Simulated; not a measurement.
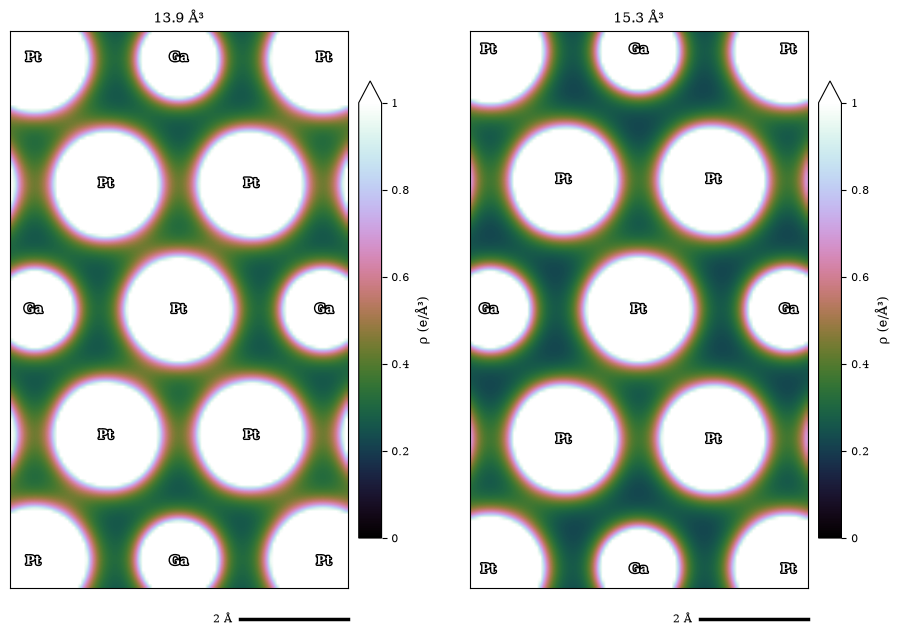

GaPt3. The valence charge density (pseudo) of cells scaled evenly to different volumes (given per atom above each panel), on the (111) plane of each (indices in the axes of the cell below), at one length scale and on one colour scale.

A structure from a database of computed crystals, not necessarily the ambient phase; computed without spin polarisation.

Computed with DFT PBE, scalar-relativistic, plane waves, PAW.

The largest cell:

```xyz
4
Lattice="3.9425 0.0000 0.0000 0.0000 3.9425 0.0000 0.0000 0.0000 3.9425" Properties=species:S:1:pos:R:3 pbc="T T T"
Ga    0.0000    0.0000    0.0000
Pt    0.0000    1.9712    1.9712
Pt    1.9712    1.9712    0.0000
Pt    1.9712    0.0000    1.9712
```

| volume (Å³/atom) | Pt–Pt contact in the plane (Å) | ρ at its midpoint (e/Å³) | pressure (GPa) | 
| --- | --- | --- | --- |
| 13.94 | 2.701 | 0.437 | 26.0 | 
| 14.94 | 2.765 | ? | ? | 
| 15.32 | 2.788 | 0.374 | 0.0 | 

**What values belong in the row with question marks?**

Over the known rows ln ρ falls by 1.79 per Å of Pt–Pt distance (the line through the two), which gives 0.390 e/Å³ at 2.765 Å; the calculation gives 0.389 e/Å³. For the pressure, a straight line in volume between the neighbouring rows gives 7.2 GPa; the calculation gives 5.7, lower because pressure rises ever faster on compression.

Wall-clock times with 4 atoms in the input: PBE single point (2 runs), 7.7 to 8.2 s each; PBE cell relaxation, 41 s. They ran on one thread (processor not recorded). Launch command: `dft run input.yaml --threads 1 --pin off --max-ram 2560MiB --backend cpu --events-out ev --progress --plain --runs-dir out`. The times give a sense of scale, and aren't a controlled comparison. The program was a development build.
